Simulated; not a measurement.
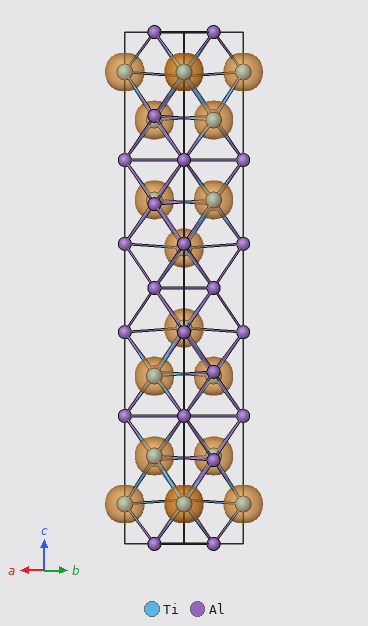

Figure. TiAl2. Isosurface of the valence electron density at 0.5 e/Å³ (orange), seen along [110]. Sticks mark near contacts.

Space group I4₁/amd; a cell that goes back to a database of computed crystals (as listed there, or changed since), not necessarily the ambient phase; computed without spin polarisation.

These are results of an electronic-structure code, DFT r2SCAN, scalar-relativistic, plane waves, PAW, not measurements.

The density is the valence pseudo-density of a PAW calculation; it isn't the true density close to the nuclei.

Input

```
crystal:
  lattice:
    - [-1.9743548365, 1.9743548365, 12.0765160558]
    - [1.9743548365, -1.9743548365, 12.0765160558]
    - [1.9743548365, 1.9743548365, -12.0765160558]
  atoms:
    - { symbol: Ti, position: [0.67200248, 0.17200248, 0.5] }
    - { symbol: Ti, position: [0.92200248, 0.92200248, 0.0] }
    - { symbol: Ti, position: [0.82799752, 0.32799752, 0.5] }
    - { symbol: Ti, position: [0.07799752, 0.07799752, 0.0] }
    - { symbol: Al, position: [0.41361949, 0.41361949, 0.0] }
    - { symbol: Al, position: [0.25003366, 0.25003366, 0.0] }
    - { symbol: Al, position: [0.74996634, 0.74996634, 0.0] }
    - { symbol: Al, position: [0.33638051, 0.83638051, 0.5] }
    - { symbol: Al, position: [0.16361949, 0.66361949, 0.5] }
    - { symbol: Al, position: [0.49996634, 0.99996634, 0.5] }
    - { symbol: Al, position: [3.366e-05, 0.50003366, 0.5] }
    - { symbol: Al, position: [0.58638051, 0.58638051, 0.0] }
basis:
  ecutwfc: 500
kpoints:
  mp_grid: { grid: [12, 12, 12] }
hamiltonian:
  xc: r2scan
scf:
  occupations: { method: gaussian, width: 0.1 }
output:
  forces: true
  stress: true
  eigenvalues: true
  write_density: true
  write_potential: true
  elf: true
  volumetric_format: npy
relax:
  adjacent_minimum: "off"
  f_tol: 0.005
  max_steps: 80
  cell: { stress_tol: 0.05 }
```

Launched as:

```sh
dft run input.yaml --threads 2 --pin off --max-ram 5120MiB --backend cpu --events-out ev --progress --plain --runs-dir out
```

Below, planes, directions and counts refer to the conventional cell (a = 3.95 Å, b = 3.95 Å, c = 24.15 Å, α = 90.00°, β = 90.00°, γ = 90.00°).

**What does this surface tell about the bonding?**

At this value the density breaks into separate islands; it holds about 50 % of the electrons treated as valence (semicore included). It bridges none of the near contacts. It is pinched off along the sampled Al–Al (2.72 Å), Ti–Al (2.73 Å), Ti–Ti (3.01 Å) and Al–Al (2.79 Å) contacts. On the grid the lowest density along these lines, outside the cores, is 0.24 e/Å³ (Al–Al, 2.72 Å), 0.23 e/Å³ (Ti–Al, 2.73 Å), 0.2 e/Å³ (Ti–Ti, 3.01 Å) and 0.23 e/Å³ (Al–Al, 2.79 Å).

Timing: a run of the r2SCAN cell relaxation behind this (12 atoms in its input) took 4.6 min of wall time on 2 threads of virtual AMD Turin (Zen 5), with a peak memory of 1.9 GiB. The host was shared with other jobs. The program was a development build.
